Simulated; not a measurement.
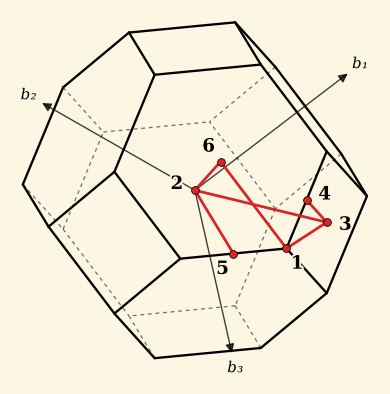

The first Brillouin zone of a face-centred cubic lattice (cF; extended symbol cF2) is drawn with its special points numbered. Crystal: Rb2Te, the geometry relaxed with the program, DFT PBE, scalar-relativistic, plane waves, PAW. All values are computed from the atomic coordinates in the standard setting (tolerance 0.002 Å).

a = 8.602 Å, b = 8.602 Å, c = 8.602 Å, α = 90.00°, β = 90.00°, γ = 90.00°.

Labels and path follow the convention of Hinuma et al. (2017), as computed by seekpath; the arrows show the directions of the reciprocal primitive vectors b₁, b₂, b₃, in which coordinates are given.

> Which special point is each number?

```tsv
no.	label	coordinates
1	W	(1/2, 1/4, 3/4)
2	Γ	(0, 0, 0)
3	X	(1/2, 0, 1/2)
4	U	(5/8, 1/4, 5/8)
5	K	(3/8, 3/8, 3/4)
6	L	(1/2, 1/2, 1/2)
```

A run of the PBE cell relaxation behind this (3 atoms in its input) needed 4.1 s on 4 threads of Arm Neoverse V1, with a peak memory of 0.48 GiB. The host was shared, and the program was a development build.
